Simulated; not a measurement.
**Run report: Ta2O5, geometry relaxation (part 2 of 2)**

Ta2O5 (P2/m, 7 atoms in the cell); DFT PBEsol, scalar-relativistic, plane waves, PAW, no spin polarisation; cutoff 420 eV, 8×8×4 k-mesh, Gaussian smearing of 0.02 eV. The structure derives from a Materials Project entry.

Geometry of the input (Å; fractional positions):
```
3.8414  0.0000  0.0000
0.0000  3.8627  0.0000
-1.8189  0.0000  6.5290
O  0.6621  0.5000  0.7983
O  0.3379  0.5000  0.2017
O  0.1898  0.0000  0.8706
O  0.8102  0.0000  0.1294
O  0.5000  0.0000  0.5000
Ta 0.6495  0.0000  0.7913
Ta 0.3505  0.0000  0.2087
```

## The program's output, continued
```
SCF iter   1: F=—  HF=-22424.565187 eV  |F-HF|=—  |Δ(HF+E_count)|=         —  Δρ=8.13e-4  dr2=3.39e-4  ethr=5.41e-7  ⟨swp⟩=3.0  Hψ=17001  notcnv=0
preconditioner: auto → Resta (q_TF=auto, 2.492 Å⁻¹)  ε∞=5.4  [insulator: Δε(μ)=2.164 eV  Ē_g=11.428 eV  σ=0.020 eV  W_gap=1.00  n_scr=26 (ndim 8)  ℏωp=23.9 eV  f_vac=0.155  D(μ)=0.00/eV (n_scr^D=0)  ε∞_Penn≈5.4]
SCF iter   2: F=—  HF=-22424.565150 eV  |F-HF|=—  |Δ(HF+E_count)|=   3.68e-5  Δρ=4.65e-4  dr2=1.17e-4  ethr=5.41e-7  ⟨swp⟩=1.0  Hψ=3150  notcnv=0
SCF iter   3: F=—  HF=-22424.565136 eV  |F-HF|=—  |Δ(HF+E_count)|=   1.41e-5  Δρ=6.38e-5  dr2=3.63e-6  ethr=2.09e-7  ⟨swp⟩=2.9  Hψ=4994  notcnv=0
SCF iter   4: F=—  HF=-22424.564688 eV  |F-HF|=—  |Δ(HF+E_count)|=   4.47e-4  Δρ=3.51e-5  dr2=1.02e-6  ethr=6.48e-9  ⟨swp⟩=2.0  Hψ=5458  notcnv=0
SCF iter   5: F=—  HF=-22424.564689 eV  |F-HF|=—  |Δ(HF+E_count)|=   1.43e-7  Δρ=1.15e-5  dr2=1.06e-7  ethr=1.82e-9  ⟨swp⟩=2.2  Hψ=4553  notcnv=0
SCF iter   6: F=—  HF=-22424.564689 eV  |F-HF|=—  |Δ(HF+E_count)|=   8.59e-8  Δρ=7.56e-6  dr2=4.46e-8  ethr=4.35e-11  ⟨swp⟩=9.0  Hψ=19945  notcnv=0
SCF iter   7: F=-22424.564689 eV  HF=-22424.564689 eV  |F-HF|=2.97e-9  |Δ(HF+E_count)|=   1.97e-9  Δρ=1.54e-6  dr2=1.46e-9  ethr=4.35e-11  ⟨swp⟩=8.4  Hψ=18954  notcnv=0
SCF 8 converged in 7 iterations: F = -22424.564689 eV  dr2 = 1.46e-9
relax step   8: F+E_penalty+E_count = -22424.56468869 eV  Δ(F+E_penalty+E_count) = -1.420e-4 eV  max|allowed force component| = 1.089e-3 eV/Å  Δτ_max = 0.0108 Å  P = +0.007 GPa  Ω = 96.385 Å³  energy of the carried Pulay correction = +7.058e-5 eV  (7 SCF iters, dr2 threshold 2.44e-8 eV, accepted)
iter 1 solved again at ethr=2.97e-8 eV; its pass at ethr=3.10e-3 eV (dr2=1.66e-5 eV) is discarded
SCF iter   1: F=—  HF=-22424.564995 eV  |F-HF|=—  |Δ(HF+E_count)|=         —  Δρ=4.76e-5  dr2=1.02e-7  ethr=2.97e-8  ⟨swp⟩=4.0  Hψ=23365  notcnv=0
SCF iter   2: F=—  HF=-22424.564597 eV  |F-HF|=—  |Δ(HF+E_count)|=   3.97e-4  Δρ=2.43e-5  dr2=4.26e-8  ethr=1.82e-10  ⟨swp⟩=3.0  Hψ=6668  notcnv=0
SCF iter   3: F=—  HF=-22424.564611 eV  |F-HF|=—  |Δ(HF+E_count)|=   1.36e-5  Δρ=1.14e-5  dr2=6.84e-9  ethr=7.61e-11  ⟨swp⟩=2.0  Hψ=4709  notcnv=0
SCF iter   4: F=—  HF=-22424.564615 eV  |F-HF|=—  |Δ(HF+E_count)|=   3.79e-6  Δρ=1.66e-6  dr2=4.23e-10  ethr=1.22e-11  ⟨swp⟩=2.0  Hψ=4496  notcnv=0
SCF iter   5: F=-22424.564615 eV  HF=-22424.564615 eV  |F-HF|=9.82e-11  |Δ(HF+E_count)|=   6.97e-8  Δρ=2.91e-7  dr2=6.81e-11  ethr=1.00e-12  ⟨swp⟩=7.4  Hψ=16622  notcnv=0
SCF 9 converged in 5 iterations: F = -22424.564615 eV  dr2 = 6.81e-11
relax step   9: F+E_penalty+E_count = -22424.56461489 eV  Δ(F+E_penalty+E_count) = +7.380e-5 eV  max|allowed force component| = 1.084e-3 eV/Å  Δτ_max = 0.0000 Å  P = +0.007 GPa  Ω = 96.385 Å³  stress off target by 1.75e-2 GPa  SCF on the basis re-selected at this cell (its energy is not comparable with the rows above)  (5 SCF iters)
```

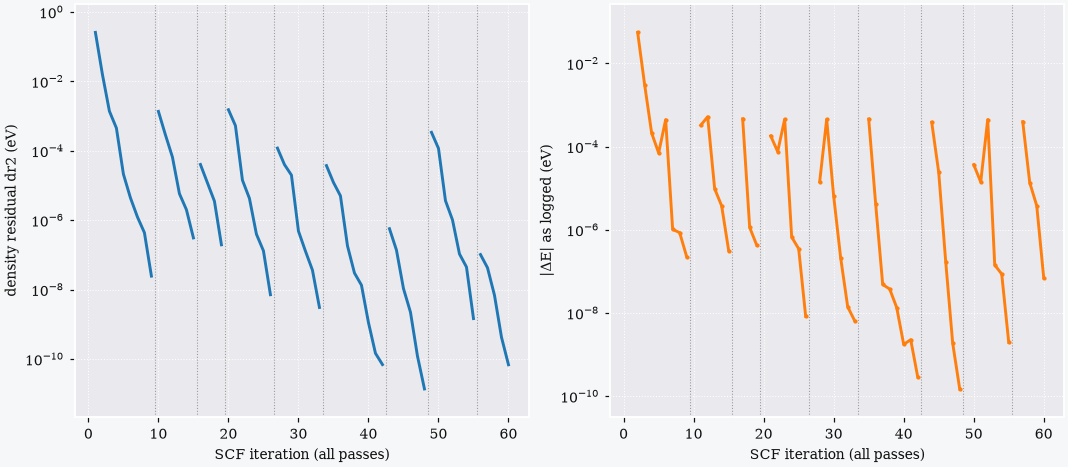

**Figure 1.** Convergence of the self-consistent field: density residual dr2 and size of the energy change against the SCF iteration. The dotted lines part the SCF passes of the relaxation: geometry steps, rejected trials and re-solves on a re-selected basis. The 9 passes take 4 to 9 iterations each, 60 in all.

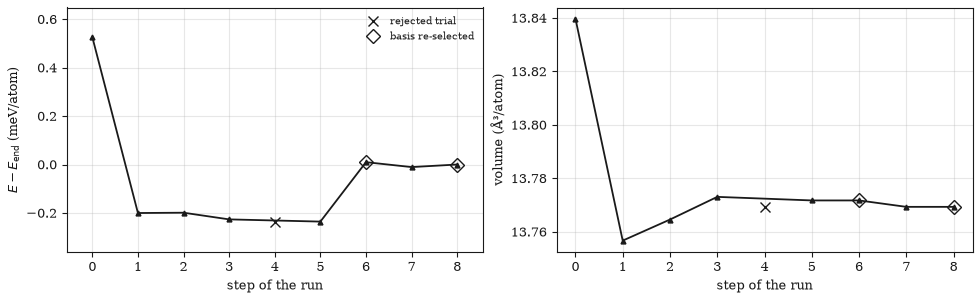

**Figure 2.** Progress of the relaxation, step by step (the first geometry is step 0 here and step 1 in the log).

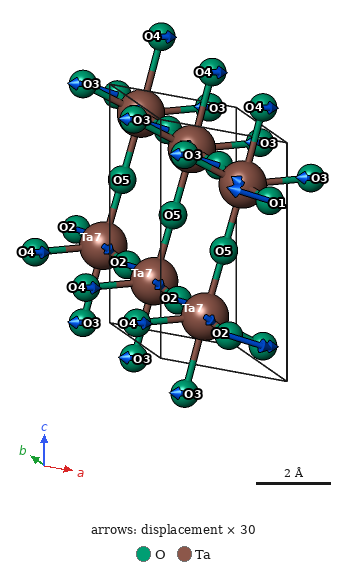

**Figure 3.** The starting structure with the displacements (without the part carried along by the change of the cell) as blue arrows, magnified 30 times (ball-and-stick view of the cell of the calculation, repeated 1 × 2 × 1, with bonded neighbours outside it, seen slightly off an axis). The largest moves relative to the cell, 0.046 Å, are those of O1 and O2. Largest moves by element: O 0.046 Å, Ta 0.015 Å. Cell: a 3.841 → 3.839 Å (−0.1 %), b 3.863 → 3.860 Å (−0.1 %), c 6.778 → 6.779 Å (0.0 %), β 105.6° → 106.4°. Volume −0.5 %. Among the contacts that change: O3–Ta6 1.999 → 1.987 Å, O3–Ta7 2.207 → 2.195 Å. The space group stays P2/m (No. 10). The energy falls by 0.5 meV per atom in 6 geometry steps. The largest force component goes from 0.11 to 0.0011 eV/Å. Pressure: −1.16 GPa at the start and 0.01 GPa at the end. The line search rejected the trial step at point 4 (counted from 0) and went back. The energy change given includes the shifts at the re-selections in mid-walk, which come without any move. A last SCF at the same geometry on a re-selected plane-wave basis shifts the energy by +0.0 meV per atom. (Atoms are counted from 1 in the order of the input.)

```
basis re-selected at this cell: Δ(F+E_penalty+E_count) = +7.380e-5 eV, ΔP = -0.000 GPa vs the last step (what re-selecting the basis moved, of the pressure what is left beyond the Pulay correction that the steps carried, after the strain that the cell walked since its last selection, with what the two solves' SCF thresholds leave and, on support functions, any second-order correction that the steps lacked; it is no measure of the basis error at this ecutwfc). This SCF's stress stands 1.75e-2 GPa from its target on what of the cell is left free (relax.cell.stress_tol is 5.00e-2 GPa) and its largest allowed force component is 1.08e-3 eV/Å (relax.f_tol is 5.00e-3 eV/Å): within both
SCF converged after 5 iterations
Free energy (F): -22424.564615 eV
Harris-Foulkes:  -22424.564615 eV  (|F-HF|=9.82e-11)
Internal energy: -22424.564615 eV  (E = F + TS)
E sigma→0 (E₀):  -22424.564615 eV
Fermi energy:    8.099860 eV
--- Per-component energies (eV) ---
  E_band       = -549.825120
  E_kinetic    = 1598.389087
  E_local      = -4421.922255  (includes V_loc(G=0)·N_el)
  E_nonlocal   = 275.852844
  E_hartree    = 1638.711663
  E_xc         = -794.083012
  E_vxc        = -869.409540  (∫ρ·V_xc dr)
  E_paw        = -17308.000138  (= ΣΔE_a)
  E_vpaw       = -410.170817  (= ΣTr[D̂ρ^β])
  E_aug_tail   = 0.012350  (compensation charges beyond the density's cutoff)
  E_ewald      = -3414.128886
  E_core_change = 0.603732  (= ΣΔE_core)
  E_smearing   = -0.000000  (= −TS)
  E_closure    = 0.000000  (closes the sum)
  Σ components = -22424.564615   (vs F -22424.564615, Δ=0.00e0)
--- Forces (eV/Å), atoms counted from 1 ---
  atom   1  O     -0.00000574     0.00000000    -0.00108362
  atom   2  O      0.00000574    -0.00000000     0.00108362
  atom   3  O     -0.00096030     0.00000000    -0.00008465
  atom   4  O      0.00096030    -0.00000000     0.00008465
  atom   5  O      0.00000000     0.00000000     0.00000000
  atom   6  Ta    -0.00056976     0.00000000     0.00024045
  atom   7  Ta     0.00056976    -0.00000000    -0.00024045
  max |Σ_I F_I| component: 1.08e-19 eV/Å
--- Stress (GPa, compression-positive) ---
        0.004102       0.000000      -0.012551
        0.000000       0.011249       0.000000
       -0.012551       0.000000       0.005782
  P = ⅓ Tr σ = 0.0070 GPa (0.070 kbar)
--- Band table (eV; the first three rows and the last of 90) ---
  k-point 0: bands = ["-60.6492", "-60.6403", "-27.4711", "-27.2861", "-27.2217", "-27.2131", "-27.1025", "-27.0805", "-11.4125", "-10.6079", "-9.9354", "-9.8595", "-9.8385", "1.9383", "1.9553", "2.0222", "3.7078", "3.8494", "4.4448", "4.5958", "4.9076", "5.2521", "5.5107", "5.9553", "6.1125", "6.2148", "6.4234", "6.4401", "9.2190", "9.6452", "9.8287", "11.3126", "11.4084", "12.3250", "12.8918"]
  k-point 1: bands = ["-60.6490", "-60.6405", "-27.4402", "-27.2878", "-27.2459", "-27.2199", "-27.1010", "-27.0821", "-11.3297", "-10.6132", "-10.0363", "-9.9199", "-9.7596", "1.2385", "1.9237", "2.8769", "3.7706", "4.0896", "4.3756", "4.3909", "4.8101", "5.2955", "5.6280", "6.0209", "6.1069", "6.1138", "6.3583", "6.3639", "9.1996", "9.6679", "9.8011", "11.2460", "11.5281", "12.7862", "12.8158"]
  k-point 2: bands = ["-60.6488", "-60.6407", "-27.3914", "-27.2965", "-27.2894", "-27.2182", "-27.0990", "-27.0840", "-11.2323", "-10.6211", "-10.1555", "-9.9169", "-9.7379", "0.9861", "1.8384", "3.4626", "3.8514", "4.0952", "4.2905", "4.5005", "4.5308", "5.3405", "5.7989", "5.9394", "6.1183", "6.1452", "6.2459", "6.2707", "9.1818", "9.6889", "9.7786", "11.1740", "11.6424", "12.7471", "12.8525"]
  k-point 89: bands = ["-60.6434", "-60.6430", "-27.4549", "-27.4272", "-27.2825", "-27.2334", "-27.2107", "-27.2070", "-10.2907", "-9.9143", "-9.5974", "-8.3866", "-8.3713", "1.0652", "1.2446", "1.3633", "1.3697", "1.9206", "1.9576", "2.0652", "3.1422", "3.3205", "3.5172", "4.5097", "5.0541", "6.3772", "6.9057", "7.0179", "10.2560", "12.0659", "12.6312", "13.2376", "13.4855", "13.7873", "14.1059"]
--- Relaxed structure (7 steps of the walk, 6 accepted, 2 SCFs on fresh bases) ---
  F+E_penalty+E_count = -22424.56461489 eV   max|allowed force component| = 1.084e-3 eV/Å   (the final SCF, on the basis selected at the relaxed cell)
  cell:  # Å, volume = 96.3852 Å³
    - [3.839380271011883, 3.0408047279831106e-18, -0.027389134079702324]
    - [3.0576716332082276e-18, 3.859824563905946, 1.9371877701619976e-18]
    - [-1.8645332916464026, 1.8344845961849913e-18, 6.517320675830349]
  atoms:
    - { symbol: O, position: [0.6505452070248916, 0.5, 0.799069060711232] }
    - { symbol: O, position: [0.3494547929751082, 0.5, 0.2009309392887678] }
    - { symbol: O, position: [0.1855020113698611, 6.125551832615583e-20, 0.870294824731228] }
    - { symbol: O, position: [0.8144979886301387, -6.125551832615569e-20, 0.12970517526877215] }
    - { symbol: O, position: [0.5, 9.62964972193618e-35, 0.5] }
    - { symbol: Ta, position: [0.646365669844652, -1.576681686764752e-19, 0.7921547298014775] }
    - { symbol: Ta, position: [0.353634330155348, 1.5766816867647535e-19, 0.20784527019852259] }
```

## Trajectory as extended XYZ (Å, eV, eV/Å), 9 frames, from step=1 to step=9
```
7
Lattice="3.8414 0.0000 0.0000 0.0000 3.8627 0.0000 -1.8189 0.0000 6.5290" Properties=species:S:1:pos:R:3:forces:R:3 step=1 energy=-22424.56093 pressure_GPa=-1.16
O     1.0914    1.9314    5.2123   -0.0124   0.0000  -0.0133
O     0.9311    1.9314    1.3167    0.0124   0.0000   0.0133
O    -0.8547    0.0000    5.6842    0.0001   0.0000   0.0025
O     2.8771    0.0000    0.8447   -0.0001   0.0000  -0.0025
O     1.0112    0.0000    3.2645    0.0000   0.0000   0.0000
Ta    1.0558    0.0000    5.1665   -0.0273   0.0000   0.1074
Ta    0.9667    0.0000    1.3625    0.0273   0.0000  -0.1074
7
Lattice="3.8361 0.0000 -0.0031 0.0000 3.8581 0.0000 -1.8217 0.0000 6.5080" Properties=species:S:1:pos:R:3:forces:R:3 step=2 energy=-22424.56602 pressure_GPa=0.22
O     1.0793    1.9291    5.1961   -0.0102   0.0000  -0.0005
O     0.9350    1.9291    1.3088    0.0102   0.0000   0.0005
O    -0.8622    0.0000    5.6637    0.0191   0.0000   0.0133
O     2.8765    0.0000    0.8412   -0.0191   0.0000  -0.0133
O     1.0072    0.0000    3.2525    0.0000   0.0000   0.0000
Ta    1.0450    0.0000    5.1520   -0.0031   0.0000   0.0051
Ta    0.9693    0.0000    1.3529    0.0031   0.0000  -0.0051
7
Lattice="3.8378 0.0000 -0.0082 0.0000 3.8590 0.0000 -1.8311 0.0000 6.5098" Properties=species:S:1:pos:R:3:forces:R:3 step=3 energy=-22424.56601 pressure_GPa=0.09
O     1.0707    1.9295    5.1945   -0.0101   0.0000  -0.0003
O     0.9360    1.9295    1.3072    0.0101   0.0000   0.0003
O    -0.8695    0.0000    5.6642   -0.0221   0.0000   0.0082
O     2.8761    0.0000    0.8374    0.0221   0.0000  -0.0082
O     1.0033    0.0000    3.2508    0.0000   0.0000   0.0000
Ta    1.0378    0.0000    5.1506    0.0016   0.0000   0.0029
Ta    0.9689    0.0000    1.3510   -0.0016   0.0000  -0.0029
7
Lattice="3.8397 0.0000 -0.0187 0.0000 3.8597 0.0000 -1.8499 0.0000 6.5144" Properties=species:S:1:pos:R:3:forces:R:3 step=4 energy=-22424.56620 pressure_GPa=-0.02
O     1.0331    1.9299    5.1909    0.0000   0.0000   0.0053
O     0.9567    1.9299    1.3048    0.0000   0.0000  -0.0053
O    -0.8931    0.0000    5.6663   -0.0041   0.0000   0.0025
O     2.8829    0.0000    0.8294    0.0041   0.0000  -0.0025
O     0.9949    0.0000    3.2478    0.0000   0.0000   0.0000
Ta    1.0199    0.0000    5.1481   -0.0007   0.0000  -0.0052
Ta    0.9700    0.0000    1.3476    0.0007   0.0000   0.0052
7
Lattice="3.8387 0.0000 -0.0220 0.0000 3.8603 0.0000 -1.8550 0.0000 6.5150" Properties=species:S:1:pos:R:3:forces:R:3 step=5 energy=-22424.56628 pressure_GPa=0.02 accepted=F
O     1.0235    1.9302    5.1932   -0.0018   0.0000  -0.0111
O     0.9601    1.9302    1.2998    0.0018   0.0000   0.0111
O    -0.8998    0.0000    5.6660    0.0026   0.0000  -0.0066
O     2.8834    0.0000    0.8270   -0.0026   0.0000   0.0066
O     0.9918    0.0000    3.2465    0.0000   0.0000   0.0000
Ta    1.0135    0.0000    5.1459    0.0001   0.0000   0.0370
Ta    0.9701    0.0000    1.3472   -0.0001   0.0000  -0.0370
7
Lattice="3.8393 0.0000 -0.0205 0.0000 3.8599 0.0000 -1.8528 0.0000 6.5151" Properties=species:S:1:pos:R:3:forces:R:3 step=6 energy=-22424.56627 pressure_GPa=-0.00
O     1.0279    1.9300    5.1917   -0.0010   0.0000   0.0005
O     0.9586    1.9300    1.3029    0.0010   0.0000  -0.0005
O    -0.8968    0.0000    5.6665   -0.0003   0.0000   0.0008
O     2.8833    0.0000    0.8281    0.0003   0.0000  -0.0008
O     0.9932    0.0000    3.2473    0.0000   0.0000   0.0000
Ta    1.0164    0.0000    5.1475   -0.0005   0.0000  -0.0017
Ta    0.9701    0.0000    1.3471    0.0005   0.0000   0.0017
7
Lattice="3.8393 0.0000 -0.0205 0.0000 3.8599 0.0000 -1.8528 0.0000 6.5151" Properties=species:S:1:pos:R:3:forces:R:3 step=7 energy=-22424.56455 pressure_GPa=-0.04
O     1.0279    1.9300    5.1917   -0.0011   0.0000   0.0005
O     0.9586    1.9300    1.3029    0.0011   0.0000  -0.0005
O    -0.8968    0.0000    5.6665   -0.0005   0.0000   0.0008
O     2.8833    0.0000    0.8281    0.0005   0.0000  -0.0008
O     0.9932    0.0000    3.2473    0.0000   0.0000   0.0000
Ta    1.0164    0.0000    5.1475   -0.0005   0.0000  -0.0018
Ta    0.9701    0.0000    1.3471    0.0005   0.0000   0.0018
7
Lattice="3.8394 0.0000 -0.0274 0.0000 3.8598 0.0000 -1.8645 0.0000 6.5173" Properties=species:S:1:pos:R:3:forces:R:3 step=8 energy=-22424.56469 pressure_GPa=0.01
O     1.0078    1.9299    5.1900    0.0000   0.0000  -0.0011
O     0.9670    1.9299    1.3000    0.0000   0.0000   0.0011
O    -0.9105    0.0000    5.6669   -0.0009   0.0000  -0.0001
O     2.8853    0.0000    0.8230    0.0009   0.0000   0.0001
O     0.9874    0.0000    3.2450    0.0000   0.0000   0.0000
Ta    1.0046    0.0000    5.1450   -0.0006   0.0000   0.0002
Ta    0.9702    0.0000    1.3449    0.0006   0.0000  -0.0002
7
Lattice="3.8394 0.0000 -0.0274 0.0000 3.8598 0.0000 -1.8645 0.0000 6.5173" Properties=species:S:1:pos:R:3:forces:R:3 step=9 energy=-22424.56461 pressure_GPa=0.01
O     1.0078    1.9299    5.1900    0.0000   0.0000  -0.0011
O     0.9670    1.9299    1.3000    0.0000   0.0000   0.0011
O    -0.9105    0.0000    5.6669   -0.0010   0.0000  -0.0001
O     2.8853    0.0000    0.8230    0.0010   0.0000   0.0001
O     0.9874    0.0000    3.2450    0.0000   0.0000   0.0000
Ta    1.0046    0.0000    5.1450   -0.0006   0.0000   0.0002
Ta    0.9702    0.0000    1.3449    0.0006   0.0000  -0.0002
```

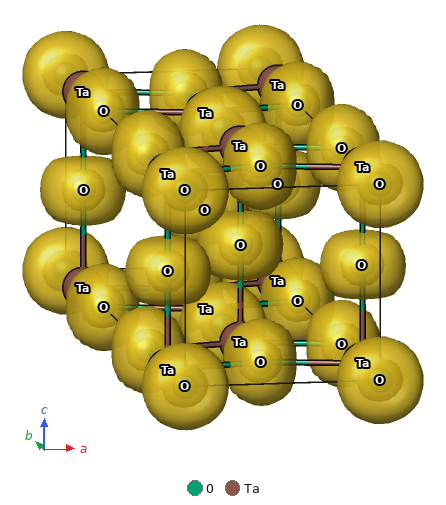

**Figure 4.** Isosurface of the electron localisation function at 0.75 (yellow), seen slightly off an axis. Core shells and regions of very low density are left out. Sticks mark near contacts. The outline is the cell set on symmetry axes. Along the contacts the grid gives the following. Ta–O (1.90 Å): the ELF peaks at about 0.80 in the valence shell of O, 0.5 Å from its nucleus, and drops to about 0.25 between the two atoms. Ta–O (1.98 Å): the ELF peaks at about 0.85 in the valence shell of O, 0.6 Å from its nucleus, and drops to about 0.20 between the two atoms. In a PAW calculation such maps are meaningful between the atoms, not at the nuclei.

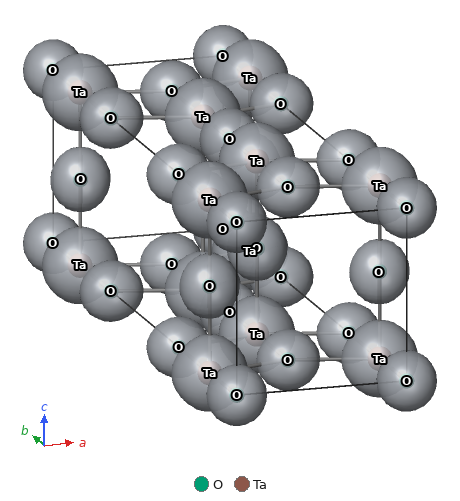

**Figure 5.** Isosurface of the valence pseudo-density at 1.5 e/Å³ (grey), seen slightly off an axis. Sticks mark near contacts. The outline is the cell set on symmetry axes. At this value the density breaks into separate islands; it holds about 60 % of the electrons treated as valence (semicore included). It is pinched off along the Ta–O (1.90 Å), Ta–O (1.98 Å) and Ta–O (2.20 Å) contacts. On the grid the lowest density along these lines, outside the cores, is 1.1 e/Å³ (Ta–O, 1.90 Å), 0.86 e/Å³ (Ta–O, 1.98 Å) and 0.51 e/Å³ (Ta–O, 2.20 Å).

The PBEsol cell relaxation behind this (7 atoms in its input) took 89 s of wall time on 4 threads of Intel Xeon at 2.5 GHz (Skylake/Cascade Lake), with a peak memory of 0.61 GiB. Launch command: `dft run input.yaml --threads 4 --pin off --max-ram 9216MiB --backend cpu --events-out ev --progress --plain --runs-dir out`. The host was shared, so the time is rough. The program was a development build.
